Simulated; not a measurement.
A series of calculations on CuI

### Relaxation

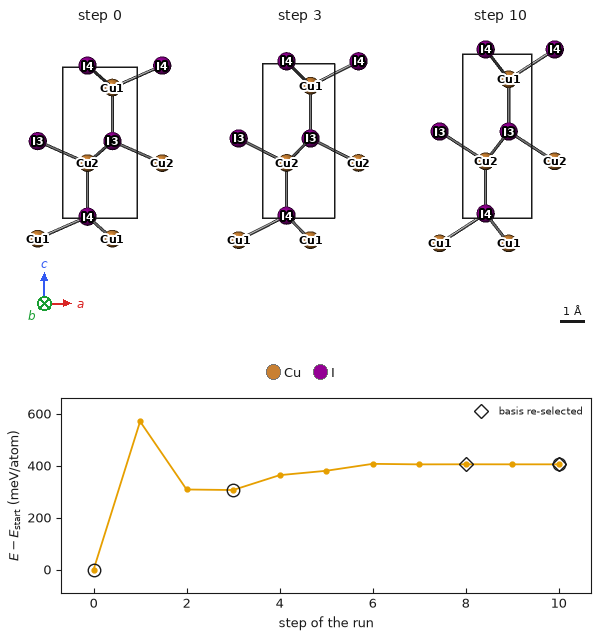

Frames of a relaxation of a crystal of CuI (set up in P6_3mc), marked on the history of the run. Style: ball-and-stick. Shown: the cell of the calculation, along the b axis.

Case: relaxed at 60 GPa.

The calculation used DFT PBEsol, scalar-relativistic, plane waves, PAW. Settings: plane-wave cutoff 420 eV; k-point mesh 12 × 12 × 4; occupations gaussian; smearing width 0.02 eV; target pressure 60 GPa; no spin polarisation; cell and atoms relaxed; force threshold 0.008 eV/Å; at most 50 steps.

Question: Describe the path.

Answer: After 8 accepted moves (10 points after the start) the energy has risen by 405 meV per atom. With the target pressure of 60 GPa, the enthalpy E + pV changes by −73.8 meV per atom. The largest force component goes from 0.074 to under 0.0001 eV/Å. The pressure goes from 46.88 to 60.00 GPa. The SCF was repeated twice at an unchanged geometry on a basis and grid sized afresh for the cell, which shifted the energy by 0.3 meV per atom at most. The largest moves relative to the cell, 0.12 Å, are those of Cu1, Cu2, I3 and I4. Cu2 goes along −c. Largest moves by element: Cu 0.12 Å, I 0.12 Å. Cell: a = b 3.622 → 3.349 Å (−7.5 %), c 6.345 → 6.892 Å (+8.6 %). Volume −7.1 %. Near-neighbour distances that change, for instance: Cu1–I3 2.250 → 2.195 Å, Cu1–I4 2.285 → 2.303 Å. Bond angles that change, for instance: Cu2–I3–Cu2 104.8° → 93.3°, I4–Cu1–I4 104.8° → 93.3°, Cu1–I3–Cu2 113.8° → 122.9°. The space group stays P6_3mc (No. 186). From step 0 to 3: Cu and I atoms move most (0.04 Å), volume −5.3 %, energy +306 meV per atom. From step 3 to 10: Cu and I atoms move most (0.08 Å), volume −1.9 %, energy +98.9 meV per atom.

| step | E − E(0), meV/atom | largest force component, eV/Å | pressure, GPa | volume, Å³/atom | note |
| --- | --- | --- | --- | --- | --- |
| 0 | 0.00 | 0.0743 | 46.88 | 18.017 |  |
| 1 | 570.32 | 0.6431 | 72.31 | 16.431 |  |
| 2 | 308.41 | 0.3880 | 60.36 | 17.064 |  |
| 3 | 306.38 | 0.3753 | 59.81 | 17.054 |  |
| 4 | 363.61 | 0.2526 | 59.32 | 16.854 |  |
| 5 | 380.40 | 0.0091 | 59.37 | 16.804 |  |
| 6 | 407.14 | 0.1025 | 59.77 | 16.732 |  |
| 7 | 405.15 | 0.0009 | 60.04 | 16.737 |  |
| 8 | 405.44 | 0.0004 | 60.06 | 16.737 | same geometry, new basis |
| 9 | 405.28 | 0.0000 | 60.00 | 16.738 |  |
| 10 | 405.28 | 0.0000 | 60.00 | 16.738 | same geometry, new basis |

### Relaxation

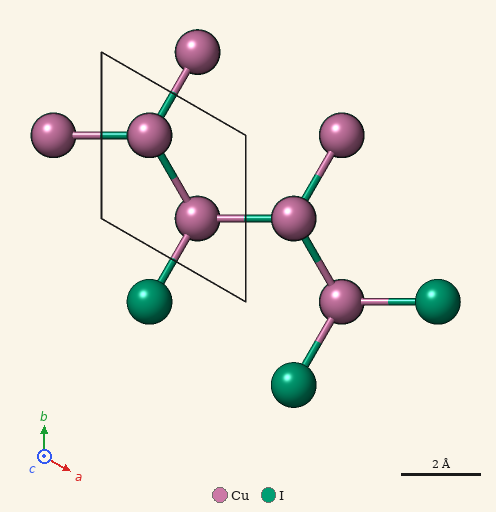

A crystal of CuI (set up in P6_3mc), before the relaxation. Style: ball-and-stick. Shown: the cell of the calculation, repeated 2 × 1 × 1 with one cell outlined, along the c axis.

Case: relaxed at -3 GPa.

All numbers below come from DFT PBEsol, scalar-relativistic, plane waves, PAW.

The input:
```yaml
crystal:
  lattice:
    - [4.2277390809, 0.0, 0.0]
    - [-2.1138695404, 3.6613294446, 0.0]
    - [0.0, 0.0, 6.9612440984]
  atoms:
    - { symbol: Cu, position: [0.6666666667, 0.3333333333, 0.8737575123] }
    - { symbol: Cu, position: [0.3333333333, 0.6666666667, 0.3737575123] }
    - { symbol: I, position: [0.6666666667, 0.3333333333, 0.5012424877] }
    - { symbol: I, position: [0.3333333333, 0.6666666667, 0.0012424877] }
basis:
  ecutwfc: 420
kpoints:
  mp_grid: { grid: [6, 6, 4] }
hamiltonian:
  xc: pbesol
scf:
  occupations: { method: gaussian, width: 0.02 }
output:
  forces: true
  stress: true
  eigenvalues: true
relax:
  adjacent_minimum: "off"
  f_tol: 0.008
  max_steps: 50
  cell: { stress_tol: 0.08, p_target: -3.0 }
```

Run as
```bash
dft run input.yaml --threads 1 --pin off --max-ram 2560MiB --backend cpu --events-out ev --progress --plain --runs-dir out
```

Predict the outcome.

Answer. The energy rises by 68.2 meV per cell of the calculation in 2 accepted moves (3 points after the start). With the target pressure of -3 GPa, the enthalpy E + pV changes by −25.8 meV per cell of the calculation. The largest force component goes from 0.0036 to 0.0035 eV/Å. Pressure: −1.29 GPa at the start and −2.98 GPa at the end. At 1 point the geometry stayed and the basis and grid were re-selected for the new cell (energy shift of 1.3 meV per cell of the calculation at most each time). No atom moves by more than 0.005 Å relative to the cell. The drawn cell changes as follows: a = b 4.228 → 4.297 Å (+1.6 %), c 6.961 → 7.054 Å (+1.3 %); the volume changes by +4.7 %. Among the contacts that change: Cu1–I3 2.593 → 2.634 Å, Cu1–I4 2.597 → 2.637 Å. The space group stays P6_3mc (No. 186).

After the run, drawn alike:

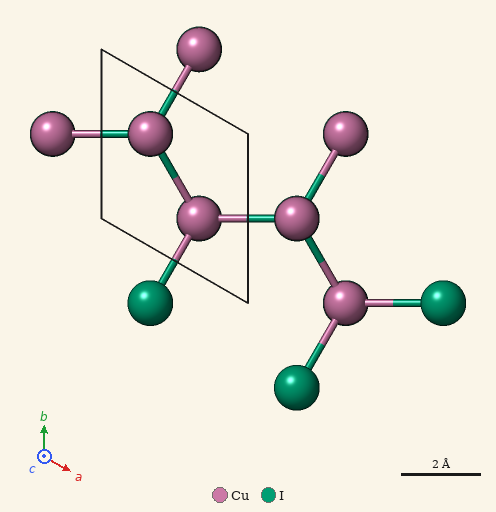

### A change

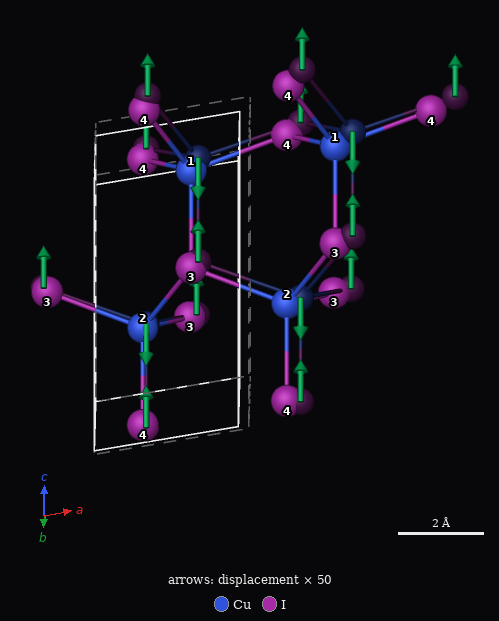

A crystal of CuI (set up in P6_3mc), drawn pale, and a changed version of it, drawn solid. The green arrows show how the atoms are displaced (without the part that the change of the cell carries along), magnified 50 times. The picture is a ball-and-stick view of the cell of the calculation, repeated 2 × 1 × 1 with one cell outlined, seen from a free direction.

Level of theory: DFT PBEsol, scalar-relativistic, plane waves, PAW. (plane-wave cutoff 420 eV; occupations gaussian; smearing width 0.02 eV; no spin polarisation) The k-mesh is chosen for each cell (6×6×4, 12×12×4).

Describe the change and its computed effect.

Answer. The crystal is put under a hydrostatic pressure of 15 GPa. Cell and atoms are relaxed at that pressure. It costs 174 meV per atom. (The two runs use different k-meshes.) Pressure: 0.0 GPa before, 15.0 GPa after. The drawn cell changes as follows: a = b 4.188 → 3.904 Å (−6.8 %), c 6.896 → 6.567 Å (−4.8 %); the volume changes by −17.2 %. The largest moves relative to the cell, 0.021 Å, are those of Cu1, Cu2, I3 and I4. Cu1 goes along −c. By element the largest moves are Cu 0.021 Å, I 0.021 Å. Among the bonded contacts that change: Cu–I 2.572 → 2.404 to 2.420 Å. The space group stays P6_3mc (No. 186).

Timing: 4 of the runs behind this (inputs of 4 atoms) needed 34 s to 2.3 min of wall time each, on one thread of AMD EPYC 7R43 (Zen 3) or Arm Neoverse V1. Among them: PBEsol cell relaxation, 59 s. The hosts were shared with other jobs. The program was a development build.
